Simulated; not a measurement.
Al2O3

Input

```
crystal:
  lattice:
    - [2.9963160491, 0.0, 0.0]
    - [-1.4981580246, 2.5948858163, 0.0]
    - [0.0, 0.0, 7.4489467441]
  atoms:
    - { symbol: Al, position: [0.0, 0.0, 0.2752945179] }
    - { symbol: Al, position: [0.0, 0.0, 0.7247054821] }
    - { symbol: O, position: [0.3211812053, 0.6423624105, 0.1982518809] }
    - { symbol: O, position: [0.6666666667, 0.3333333333, 0.8046630842] }
    - { symbol: O, position: [0.0, 0.0, 0.5] }
basis:
  ecutwfc: 420
kpoints:
  mp_grid: { grid: [12, 12, 4] }
hamiltonian:
  xc: pbe
  dispersion: d3bj
scf:
  occupations: { method: gaussian, width: 0.05 }
output:
  forces: true
  stress: true
  eigenvalues: true
  write_density: true
  write_potential: true
  elf: true
  volumetric_format: npy
```

Run with:

```sh
dft run input.yaml --threads 1 --pin off --max-ram 2560MiB --backend cpu --events-out ev --progress --plain --runs-dir out
```

Below, planes, directions and counts refer to the conventional cell (a = 5.19 Å, b = 3.00 Å, c = 7.45 Å, α = 90.00°, β = 90.00°, γ = 90.00°).

Space group Cm; a structure from a database of computed crystals, not necessarily the ambient phase; changed on purpose from its base cell (atom 3 (O) moved +0.067 A towards its neighbour atom 1 (Al) at 1.830 A); not relaxed (largest force 1.1 eV/Å).

Method: DFT PBE+D3(BJ), scalar-relativistic, plane waves, PAW.

The density is the valence pseudo-density of a PAW calculation; it isn't the true density close to the nuclei.

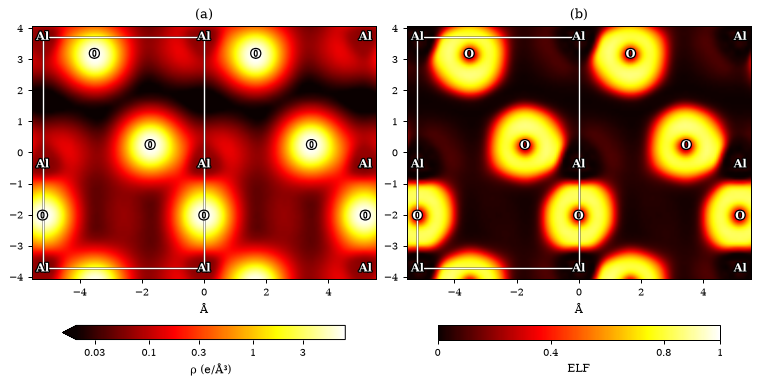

Figure 1. (a) valence pseudo-density; (b) electron localisation function on the (010) plane of the conventional cell.

Describe what can be read from this map.

Answer. Atoms in the plane: Al and O.
Al–O (1.67 Å): ρ is about 0.91 e/Å³ halfway; the ELF peaks at about 0.85 in the valence shell of O, 0.6 Å from its nucleus, and is about 0.80 at the midpoint.
Al–O (1.76 Å): ρ is about 0.78 e/Å³ halfway; the ELF peaks at about 0.85 in the valence shell of O, 0.7 Å from its nucleus, and is about 0.85 at the midpoint.
Al–O (1.83 Å): ρ is about 0.68 e/Å³ halfway; the ELF peaks at about 0.85 in the valence shell of O, 0.7 Å from its nucleus, and is about 0.80 at the midpoint.
Between the atoms the lowest density in this plane is 0.01 e/Å³.
The ELF also peaks beside O, away from the bonds: lone-pair regions.

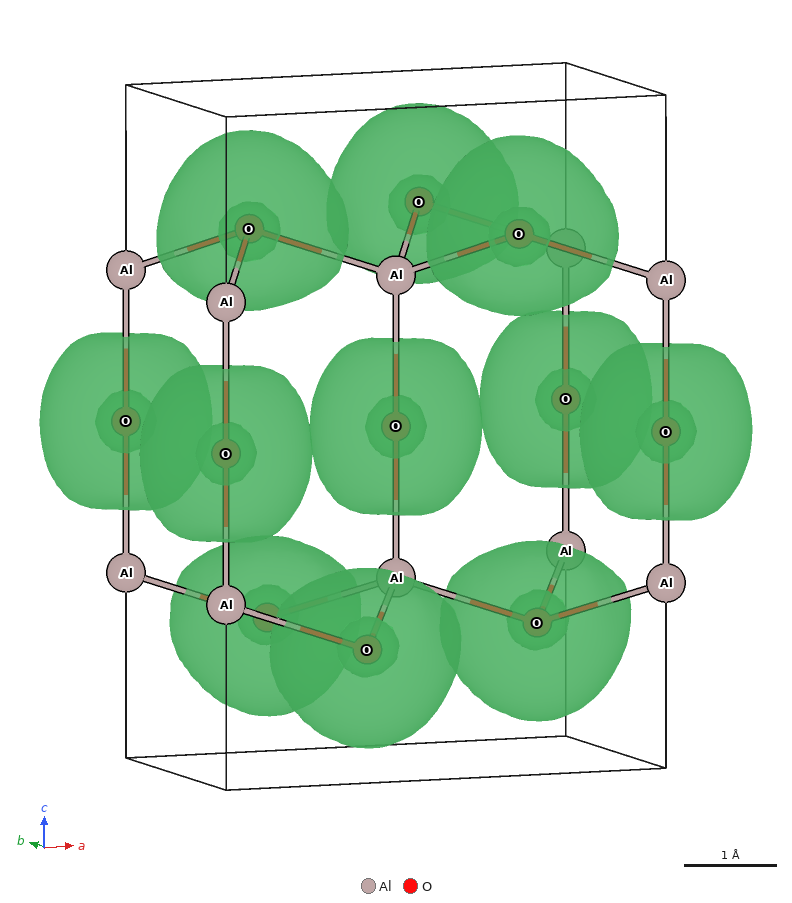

Figure 2. Isosurface of the electron localisation function at 0.65 (green), seen at an oblique angle. Only the valence region is drawn (cores and ρ < 0.01 e/Å³ removed). Sticks mark near contacts.

Identify the bonds, lone pairs and shells in this picture.

Answer. The surface consists of six regions on O in which the atom's valence shell and bonds are merged, counted in one cell of 10 atoms. Regions shared between cells count once.

Does the calculation give a band gap?

Answer. It is gapped, with a Kohn–Sham gap of 2.4 eV on the k-point mesh (the band edges may lie off the mesh, which would make the gap smaller).

The PBE+D3(BJ) single point behind this (5 atoms in its input) needed 19 s (wall time) on one thread of Arm Neoverse V2, with a peak memory of 0.42 GiB. The host was shared, and the program was a development build.
